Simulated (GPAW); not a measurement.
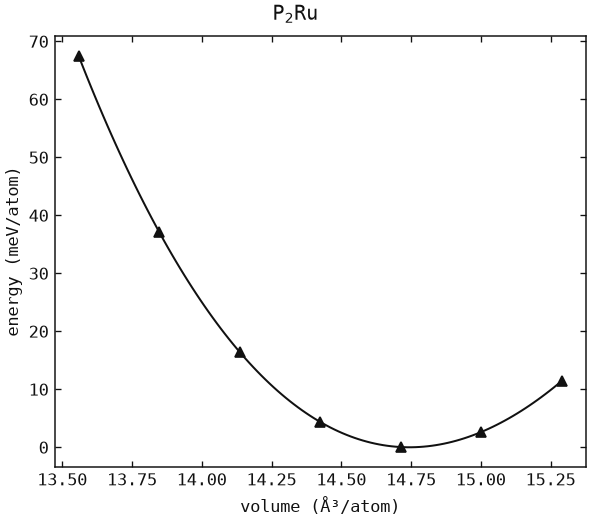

The picture above shows the energy against volume for P₂Ru, space group Pnnm (No. 58).

Cell as given: a = 5.117 Å, b = 5.891 Å, c = 2.871 Å, α = 90.00°, β = 90.00°, γ = 90.00°; 6 atoms.

Computed with GPAW 26.7.0: PAW DFT in plane waves, on a grid or in atomic orbitals, no spin polarisation; energies at scaled volumes of the given cell, shape and fractions fixed, counted from the fit's minimum, third-order Birch-Murnaghan fit. Level: PBE.

```csv
setting,value
k mesh,4×3×6
occupations,Fermi–Dirac
smearing width,0.05 eV
potentials,GPAW PAW data sets (gpaw data 1.2.1)
wave cutoff,600 eV
program settings,basis pw
```

This calculation gives: equilibrium volume 14.74 Å³/atom and bulk modulus 194 GPa.

Now the level changes from PBE to LDA. Predict the effect.

The equilibrium volume falls from 14.74 to 14.10 Å³/atom (−4.3 %) and the bulk modulus rises from 194 to 222 GPa (+14 %). As usual, the local density approximation binds more tightly than this gradient-corrected functional.

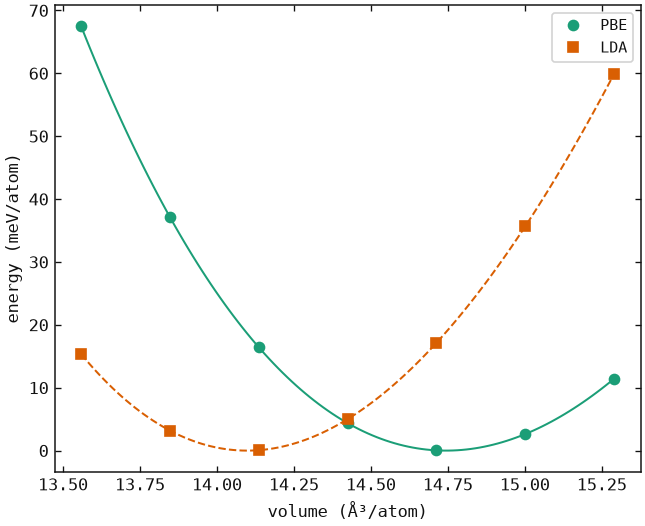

The two results together.

For both, limits of the calculation: shape and atomic fractions are frozen while scaling, which makes layered, chain and framework solids too stiff.

V0 and the bulk modulus come from third-order Birch–Murnaghan fits.

Wall time of the runs with 6 atoms in the input: PBE equation of state, 9.3 min on one thread of Intel Xeon Platinum 8259CL (Skylake/Cascade Lake); LDA equation of state, 18 min on one thread of Intel Xeon at 2.5 GHz (Skylake/Cascade Lake). This isn't a like-for-like benchmark. The hosts were shared with other jobs.
